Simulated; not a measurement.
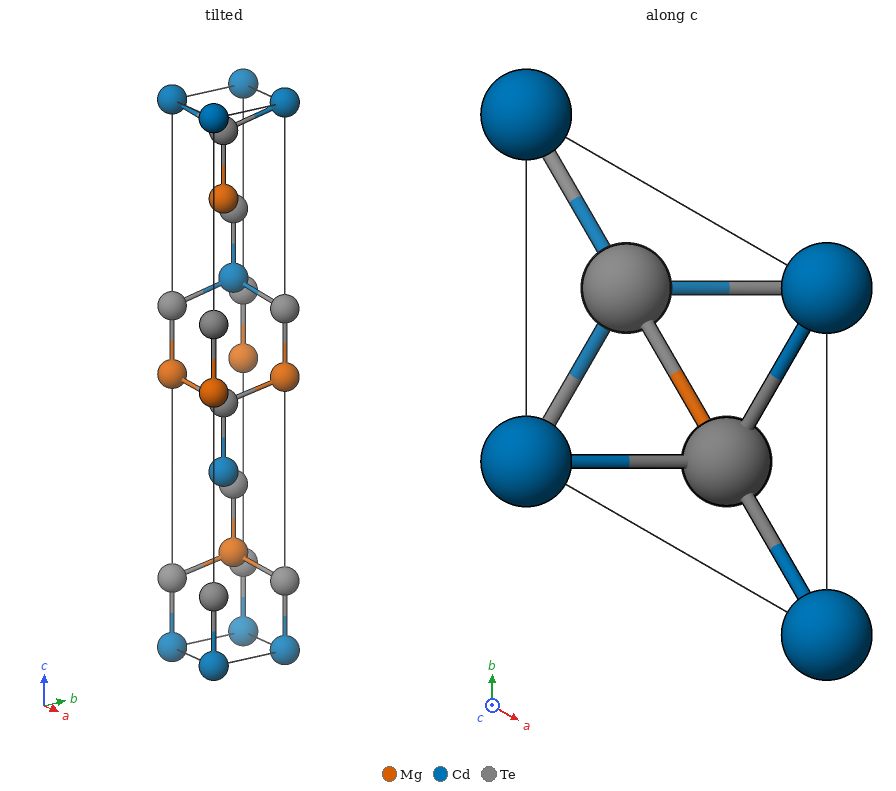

We look at a ball-and-stick model of the crystal slightly off an axis and along the c axis. The lines enclose the conventional unit cell; boundary atoms appear with their images.

Describe the arrangement of the atoms.

The stoichiometry is MgCdTe₂. Its lattice is rhombohedral (trigonal R), its space group R3m (No. 160). The cell has 12 atoms, namely 3 Mg, 3 Cd, 6 Te. Mg is linked to four Te in a tetrahedral arrangement. About every Cd there are four Te in a tetrahedral arrangement. Te takes two kinds of site: 3a with three Mg and one Cd in a tetrahedral arrangement; 3a with three Cd and one Mg in a tetrahedral arrangement. The bonds build a three-dimensional framework.

Origin of the cell: a structure listed in the Materials Project. The cell was then strained or its atoms displaced on purpose. The program was used for an electronic-structure calculation on it.

The LDA single point behind this (4 atoms in its input) took 14 s of wall time on one thread (processor not recorded). Command: `dft run input.yaml --threads 1 --pin off --max-ram 1331MiB --backend cpu --events-out ev --progress --plain --runs-dir out`. The program was a development build.
